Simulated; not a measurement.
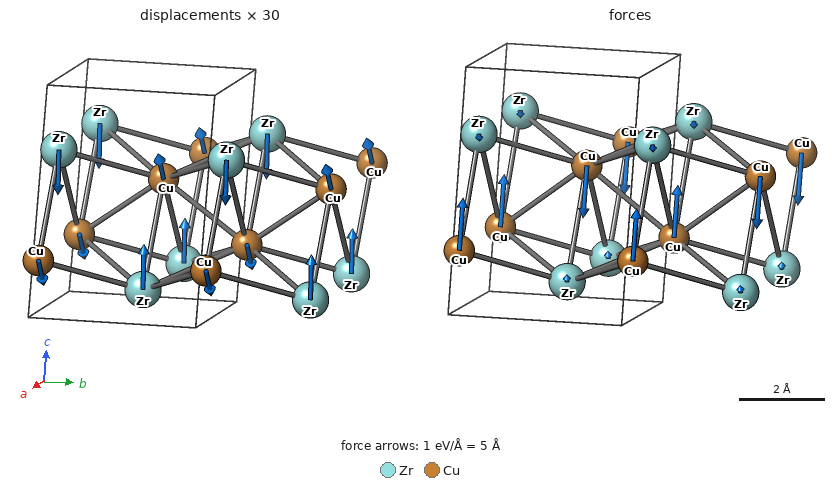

Left: a symmetric starting cell of ZrCu, with blue arrows for the displacements applied to it (without the part that the change of the cell carries along). Right: the displaced structure with the computed forces. Besides, the cell is strained by +8.5 % along [1 0 1], +3.6 % along b, −0.2 % roughly along [3 0 −1] (volume +12.2 %). A ball-and-stick model of the cell of the calculation, repeated 2 × 2 × 1 with one cell outlined, seen slightly off an axis.

Computed with DFT r2SCAN, scalar-relativistic, plane waves, PAW. Settings: plane-wave cutoff 500 eV; k-point mesh 14 × 10 × 8; occupations gaussian; smearing width 0.1 eV; no spin polarisation.

**Where do the forces point?**

Atoms are displaced by up to 0.04 Å (root mean square over those that move 0.03 Å) relative to the cell. No relaxation follows. The starting cell wasn't computed here and needn't be at equilibrium, so the pressure needn't be due to the change alone. Among the bonded contacts that change: Cu–Zr 2.948 → 3.200 Å, Cu–Zr 2.857 → 2.943 to 3.069 Å, Cu–Cu 2.532 → 2.688 Å, Cu–Zr 2.795 → 2.872 Å. The space group stays P2_1/m (No. 11). The pressure is −12.9 GPa (not all of it need come from the change, since the unchanged cell can be under pressure at this level too). The principal stresses (compression positive) are −9.3 GPa along a, −12.6 GPa along b, −16.8 GPa along [1 0 2]. The largest forces, 0.25 eV/Å, act on 2 Cu atoms of the calculation's cell. The forces have little in common with the displacements (cosine −0.30).

The r2SCAN single point behind this (4 atoms in its input) took 59 s of wall time on one thread (processor not recorded). The program was a development build.
